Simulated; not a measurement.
## Run report: Ba₂SrTi₃O₉, field-gradient calculation (part 2 of 2)

Continued. System: Ba₂SrTi₃O₉ (Cmm2, 15 atoms in the cell). Method: DFT, PBE, plane-wave PAW, default files, with spin-orbit coupling, frozen cores; cutoff 420 eV, 4×4×5 k-mesh, Fermi–Dirac smearing of 0.02 eV. The structure derives from a Materials Project entry. It belongs to a series of runs on one base structure; here: spin-orbit coupling.

**Output, continued**
```
  k-point 0: bands = ["-46.8194", "-46.8194", "-46.8187", "-46.8187", "-46.7979", "-46.7979", "-23.5258", "-23.5258", "-23.5188", "-23.5188", "-23.4952", "-23.4952", "-23.1518", "-23.1518", "-22.8818", "-22.8818", "-22.8776", "-22.8776", "-22.8575", "-22.8575", "-22.8519", "-22.8519", "-22.8512", "-22.8512", "-22.8126", "-22.8126", "-15.0821", "-15.0821", "-14.9807", "-14.9807", "-7.2893", "-7.2893", "-7.2311", "-7.2311", "-7.0493", "-7.0493", "-6.6273", "-6.6273", "-6.5678", "-6.5678", "-6.4790", "-6.4790", "-6.4140", "-6.4140", "-6.3914", "-6.3914", "-6.3654", "-6.3654", "-5.6747", "-5.6747", "-4.6990", "-4.6990", "-4.6062", "-4.6062", "-1.6516", "-1.6516", "-1.5863", "-1.5863", "0.2286", "0.2286", "0.2442", "0.2442", "0.3017", "0.3017", "0.4530", "0.4530", "5.7760", "5.7760", "5.8519", "5.8519", "6.1692", "6.1692", "6.2481", "6.2481", "6.2944", "6.2944", "6.3419", "6.3419", "6.9032", "6.9032", "6.9950", "6.9950", "7.1400", "7.1400", "7.1943", "7.1943", "7.2899", "7.2899", "7.2988", "7.2988", "7.3435", "7.3435", "7.8226", "7.8226", "7.8626", "7.8626", "8.2858", "8.2858", "8.3016", "8.3016", "8.3833", "8.3833", "8.4467", "8.4467", "8.5039", "8.5039", "8.5279", "8.5279", "8.6354", "8.6354", "9.0819", "9.0819", "9.2234", "9.2234", "9.2805", "9.2805", "9.4081", "9.4081", "9.4483", "9.4483", "11.5810", "11.5810", "12.0007", "12.0007", "12.0247", "12.0247", "12.7935", "12.7935", "12.8295", "12.8295", "12.9733", "12.9733", "13.0716", "13.0716", "13.2618", "13.2618", "13.3384", "13.3384", "13.7878", "13.7878", "13.9294", "13.9294", "14.3179", "14.3179", "14.3406", "14.3406", "14.7085", "14.7085", "14.9749", "14.9749"]
  k-point 1: bands = ["-46.8192", "-46.8192", "-46.8185", "-46.8185", "-46.7977", "-46.7977", "-23.5294", "-23.5294", "-23.5229", "-23.5229", "-23.5005", "-23.5005", "-23.1482", "-23.1482", "-22.8906", "-22.8906", "-22.8858", "-22.8858", "-22.8637", "-22.8637", "-22.8520", "-22.8520", "-22.8511", "-22.8511", "-22.8121", "-22.8121", "-15.0540", "-15.0540", "-14.9615", "-14.9615", "-7.3156", "-7.3156", "-7.0842", "-7.0842", "-6.9091", "-6.9091", "-6.5799", "-6.5799", "-6.5390", "-6.5390", "-6.4675", "-6.4675", "-6.4179", "-6.4179", "-6.4064", "-6.4064", "-6.3270", "-6.3270", "-5.6769", "-5.6769", "-4.7042", "-4.7042", "-4.6464", "-4.6464", "-1.7167", "-1.7167", "-1.6450", "-1.6450", "0.0439", "0.0439", "0.1631", "0.1631", "0.3167", "0.3167", "0.3555", "0.3555", "5.7531", "5.7531", "5.8269", "5.8269", "6.2445", "6.2445", "6.2526", "6.2526", "6.2878", "6.2878", "6.4670", "6.4670", "6.5888", "6.5888", "6.8088", "6.8088", "6.8556", "6.8556", "6.9195", "6.9195", "7.1332", "7.1332", "7.2467", "7.2467", "7.2656", "7.2656", "7.3390", "7.3390", "7.3661", "7.3661", "7.9886", "7.9886", "8.0290", "8.0290", "8.2728", "8.2728", "8.4785", "8.4785", "8.6437", "8.6437", "8.6895", "8.6895", "8.7996", "8.7996", "8.8565", "8.8565", "9.1675", "9.1675", "9.2174", "9.2174", "9.3780", "9.3780", "9.3968", "9.3968", "11.6200", "11.6200", "12.4572", "12.4572", "12.4808", "12.4808", "13.0599", "13.0599", "13.0857", "13.0857", "13.1381", "13.1381", "13.2052", "13.2052", "13.3296", "13.3296", "13.3851", "13.3851", "13.7849", "13.7849", "14.6752", "14.6752", "15.2266", "15.2266", "15.2639", "15.2639", "15.2983", "15.2983", "15.5457", "15.5457"]
  k-point 2: bands = ["-46.8189", "-46.8189", "-46.8181", "-46.8181", "-46.7974", "-46.7974", "-23.5354", "-23.5354", "-23.5298", "-23.5298", "-23.5092", "-23.5092", "-23.1424", "-23.1424", "-22.9044", "-22.9044", "-22.8986", "-22.8986", "-22.8730", "-22.8730", "-22.8531", "-22.8531", "-22.8503", "-22.8503", "-22.8112", "-22.8112", "-15.0077", "-15.0077", "-14.9300", "-14.9300", "-7.4386", "-7.4386", "-6.7796", "-6.7796", "-6.6648", "-6.6648", "-6.4894", "-6.4894", "-6.4716", "-6.4716", "-6.4499", "-6.4499", "-6.4417", "-6.4417", "-6.3796", "-6.3796", "-6.2610", "-6.2610", "-5.7274", "-5.7274", "-4.7779", "-4.7779", "-4.6363", "-4.6363", "-1.9121", "-1.9121", "-1.6301", "-1.6301", "-0.2017", "-0.2017", "-0.0311", "-0.0311", "0.2222", "0.2222", "0.3491", "0.3491", "5.6569", "5.6569", "5.6711", "5.6711", "5.8406", "5.8406", "6.1208", "6.1208", "6.1627", "6.1627", "6.2504", "6.2504", "6.2630", "6.2630", "6.4959", "6.4959", "6.5594", "6.5594", "6.6562", "6.6562", "6.8120", "6.8120", "7.0169", "7.0169", "7.0519", "7.0519", "7.2054", "7.2054", "7.3818", "7.3818", "7.6538", "7.6538", "7.7520", "7.7520", "7.7922", "7.7922", "7.9322", "7.9322", "9.0521", "9.0521", "9.0825", "9.0825", "9.1207", "9.1207", "9.1268", "9.1268", "9.1686", "9.1686", "9.2440", "9.2440", "9.3320", "9.3320", "9.3763", "9.3763", "11.6849", "11.6849", "13.1347", "13.1347", "13.1594", "13.1594", "13.4017", "13.4017", "13.4486", "13.4486", "13.4803", "13.4803", "13.5039", "13.5039", "13.5096", "13.5096", "13.5269", "13.5269", "13.7842", "13.7842", "15.5633", "15.5633", "16.2999", "16.2999", "16.3168", "16.3168", "16.3599", "16.3599", "16.3814", "16.3814"]
  k-point 20: bands = ["-46.8189", "-46.8189", "-46.8181", "-46.8181", "-46.7973", "-46.7973", "-23.5390", "-23.5390", "-23.5247", "-23.5247", "-23.5106", "-23.5106", "-23.1425", "-23.1425", "-22.9047", "-22.9047", "-22.8973", "-22.8973", "-22.8738", "-22.8738", "-22.8643", "-22.8643", "-22.8311", "-22.8311", "-22.8192", "-22.8192", "-15.0061", "-15.0061", "-14.9317", "-14.9317", "-7.2948", "-7.2948", "-7.0816", "-7.0816", "-6.6201", "-6.6201", "-6.5205", "-6.5205", "-6.4769", "-6.4769", "-6.4245", "-6.4245", "-6.4149", "-6.4149", "-6.2697", "-6.2697", "-6.2559", "-6.2559", "-5.7339", "-5.7339", "-4.7810", "-4.7810", "-4.6444", "-4.6444", "-1.9639", "-1.9639", "-1.5711", "-1.5711", "-0.2343", "-0.2343", "-0.1339", "-0.1339", "0.2686", "0.2686", "0.4753", "0.4753", "5.3312", "5.3312", "5.7798", "5.7798", "5.8154", "5.8154", "5.9344", "5.9344", "6.0929", "6.0929", "6.3409", "6.3409", "6.4600", "6.4600", "6.5033", "6.5033", "6.6165", "6.6165", "6.8466", "6.8466", "6.9251", "6.9251", "6.9534", "6.9534", "7.0313", "7.0313", "7.0760", "7.0760", "7.3457", "7.3457", "7.4274", "7.4274", "8.0309", "8.0309", "8.0728", "8.0728", "8.6530", "8.6530", "8.6689", "8.6689", "8.6804", "8.6804", "8.7454", "8.7454", "8.7808", "8.7808", "8.8873", "8.8873", "9.3942", "9.3942", "9.4067", "9.4067", "9.7606", "9.7606", "12.4188", "12.4188", "12.4905", "12.4905", "13.1008", "13.1008", "13.1462", "13.1462", "13.1616", "13.1616", "13.1847", "13.1847", "13.7484", "13.7484", "13.7610", "13.7610", "13.8552", "13.8552", "14.8230", "14.8230", "14.8356", "14.8356", "16.0003", "16.0003", "16.0176", "16.0176", "16.0424", "16.0424", "16.5492", "16.5492"]
--- Löwdin populations: 15 sites ---
  site symbol       q [e]
     0     Ba      8.2309
     1     Ba      8.2309
     2     Sr      8.2741
     3     Ti     10.7943
     4     Ti     10.7943
     5     Ti     10.7933
     6      O      6.8560
     7      O      6.8560
     8      O      6.8530
     9      O      6.8720
    10      O      6.9044
    11      O      6.8720
    12      O      6.8720
    13      O      6.9044
    14      O      6.8720
  spilling = 0.008506 (of n_electrons = 120.000000)
```

**File populations.tsv**
```
# site	symbol	l	j	q
# orbitals = lowdin
# n_electrons = 120.000000
# spilling = 0.008506
0	Ba	0_5S	0.5	1.929446
0	Ba	0_6S	0.5	0.351435
0	Ba	1_5P	0.5	1.985695
0	Ba	1_5P	1.5	3.964338
1	Ba	0_5S	0.5	1.929446
1	Ba	0_6S	0.5	0.351435
1	Ba	1_5P	0.5	1.985695
1	Ba	1_5P	1.5	3.964338
2	Sr	0_4S	0.5	1.959867
2	Sr	0_5S	0.5	0.336582
2	Sr	1_4P	0.5	1.993017
2	Sr	1_4P	1.5	3.984606
3	Ti	0_3S	0.5	1.915465
3	Ti	0_4S	0.5	0.492308
3	Ti	1_3P	0.5	1.995418
3	Ti	1_3P	1.5	3.990509
3	Ti	2_3D	1.5	0.965683
3	Ti	2_3D	2.5	1.434883
4	Ti	0_3S	0.5	1.915465
4	Ti	0_4S	0.5	0.492308
4	Ti	1_3P	0.5	1.995418
4	Ti	1_3P	1.5	3.990509
4	Ti	2_3D	1.5	0.965683
4	Ti	2_3D	2.5	1.434883
5	Ti	0_3S	0.5	1.917614
5	Ti	0_4S	0.5	0.488452
5	Ti	1_3P	0.5	1.995389
5	Ti	1_3P	1.5	3.990442
5	Ti	2_3D	1.5	0.965719
5	Ti	2_3D	2.5	1.435715
6	O	0_2S	0.5	1.804736
6	O	1_2P	0.5	1.686076
6	O	1_2P	1.5	3.365160
7	O	0_2S	0.5	1.804736
7	O	1_2P	0.5	1.686076
7	O	1_2P	1.5	3.365160
8	O	0_2S	0.5	1.805040
8	O	1_2P	0.5	1.684971
8	O	1_2P	1.5	3.362941
9	O	0_2S	0.5	1.796681
9	O	1_2P	0.5	1.694005
9	O	1_2P	1.5	3.381266
10	O	0_2S	0.5	1.803973
10	O	1_2P	0.5	1.702451
10	O	1_2P	1.5	3.397975
11	O	0_2S	0.5	1.796681
11	O	1_2P	0.5	1.694005
11	O	1_2P	1.5	3.381266
12	O	0_2S	0.5	1.796681
12	O	1_2P	0.5	1.694005
12	O	1_2P	1.5	3.381266
13	O	0_2S	0.5	1.803973
13	O	1_2P	0.5	1.702451
13	O	1_2P	1.5	3.397975
14	O	0_2S	0.5	1.796681
14	O	1_2P	0.5	1.694005
14	O	1_2P	1.5	3.381266
```

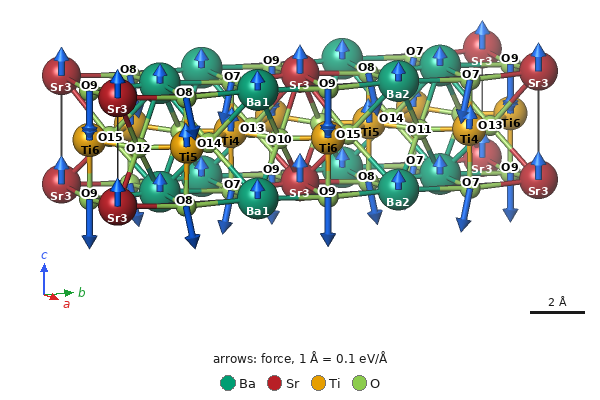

Forces on the atoms as blue arrows (ball-and-stick view of the cell 2 times as large as that of the calculation, set on its symmetry axes, seen slightly off an axis; atoms are numbered from 1 in the order of the input); the smallest are left out. The largest act on O9 (0.19 eV/Å); O7, O8 (0.17 eV/Å); Sr3 (0.11 eV/Å); Ti4, Ti5 (0.09 eV/Å), among others. The geometry is not a stationary point of this energy.

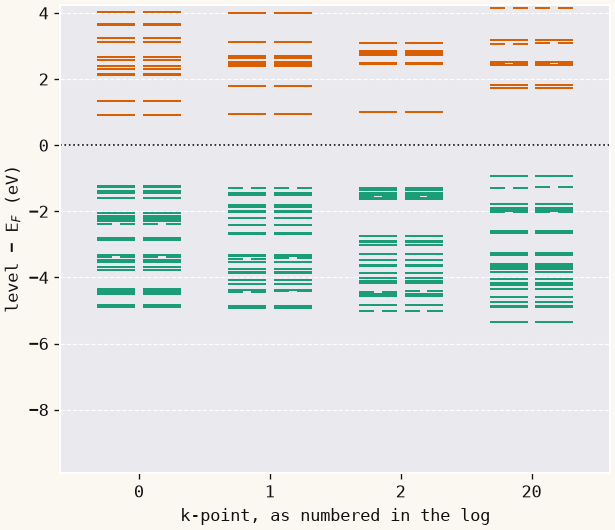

Kohn–Sham levels near the Fermi level (dotted) at the few k-points that the log prints; levels within 0.02 eV of each other stand side by side. Among these points the highest filled and lowest empty levels are 1.82 eV apart, which is the gap on the mesh.

The run was set up as follows.

**The input**
```yaml
crystal:
  lattice:
    - [2.822207, -8.454763, 0.0]
    - [2.822207, 8.454763, 0.0]
    - [0.0, 0.0, 4.098036]
  atoms:
    - { symbol: Ba, position: [0.666987, 0.333013, 0.005018] }
    - { symbol: Ba, position: [0.333013, 0.666987, 0.005018] }
    - { symbol: Sr, position: [0.0, 0.0, 0.995175] }
    - { symbol: Ti, position: [0.164669, 0.835331, 0.486259] }
    - { symbol: Ti, position: [0.835331, 0.164669, 0.486259] }
    - { symbol: Ti, position: [0.5, 0.5, 0.48574] }
    - { symbol: O, position: [0.1626, 0.8374, 0.035523] }
    - { symbol: O, position: [0.8374, 0.1626, 0.035523] }
    - { symbol: O, position: [0.5, 0.5, 0.035605] }
    - { symbol: O, position: [0.834713, 0.67123, 0.527039] }
    - { symbol: O, position: [0.5, 0.0, 0.521863] }
    - { symbol: O, position: [0.165287, 0.32877, 0.527039] }
    - { symbol: O, position: [0.32877, 0.165287, 0.527039] }
    - { symbol: O, position: [0.0, 0.5, 0.521863] }
    - { symbol: O, position: [0.67123, 0.834713, 0.527039] }
kpoints:
  mp_grid: { grid: [4, 4, 5] }
scf:
  occupations: { method: fermi_dirac, width: 0.02 }
hamiltonian:
  xc: pbe
  pseudopotentials: { kind: paw_fr, frozen_core: stored }
output:
  forces: true
  stress: true
  populations: true
  efg:
    quadrupole_moments_barn: { Ba: 0.236, Sr: 0.305, Ti: 0.247, O: -0.02558 }
magnetization:
  noncollinear: true
  spin_orbit: true
```

Launch command:
```bash
dft run input.yaml --threads 1 --pin off --max-ram 3072MiB --backend cpu --events-out ev --progress --plain --runs-dir out
```

**Key numbers**

- outcome: converged
- space group (tolerance 0.01 Å): Cmm2 (35)
- electrons treated: 120
- free energy: −28084.0134 eV
- Fermi energy: 10.678 eV
- gap on the k-point mesh: 1.82 eV
- net moment of the cell: 0.00 μB
- integrated absolute moment: 0.00 μB
- pressure: −1.61 GPa
- field gradient V_zz (10²¹ V/m²): Ba 1.14, Ba 1.14, Sr 0.99, Ti 1.29, Ti 1.29, Ti 1.44, O 1.65, O 1.65 (the first 8 of 15 sites)
- largest force (length of the vector), held atoms and coordinates included: 0.190 eV/Å
- hardware: 1 thread of Intel Xeon @ 2.90GHz (Ice Lake), 64 GiB of memory available, shared host
- wall time: 4.5 min
- peak memory: 1.7 GiB
